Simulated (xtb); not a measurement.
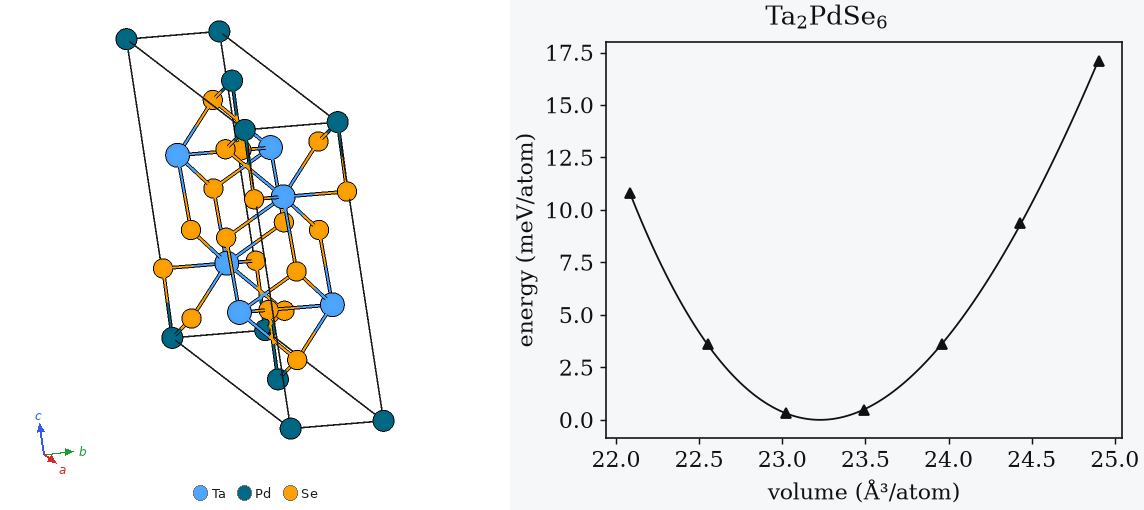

**Figure.** Energy against volume for Ta₂PdSe₆, space group C2/m (No. 12). The conventional cell is drawn beside the plot.

A third-order Birch–Murnaghan fit gives V0 = 23.23 Å³/atom, B0 = 54.2 GPa. The energy is 10.80 meV/atom at volume 22.08 Å³/atom and 17.11 meV/atom at 24.90 Å³/atom; the lowest computed point is at volume 23.02 Å³/atom (0.31 meV/atom).

Computed with xtb 6.7.1: interatomic potential or force field; energies at scaled volumes of the given cell, shape and fractions fixed, counted from the fit's minimum, third-order Birch-Murnaghan fit.

method GFN-FF; potentials GFN FF.

Cell as given: a = 6.785 Å, b = 6.785 Å, c = 10.751 Å, α = 117.30°, β = 117.30°, γ = 29.02°; 9 atoms.

Note: periodic GFN-FF energy per atom depends on the supercell; the atomic fractions, and in a volume scan the shape, are frozen while scaling, which makes layered, chain and framework solids too stiff.

Timing: the xtb run behind this needed 0.47 s (wall time) on one thread of Intel Xeon Platinum 8259CL (Skylake/Cascade Lake). The command was `xtb POSCAR --gfnff --grad`. The host was shared, so the time is rough.
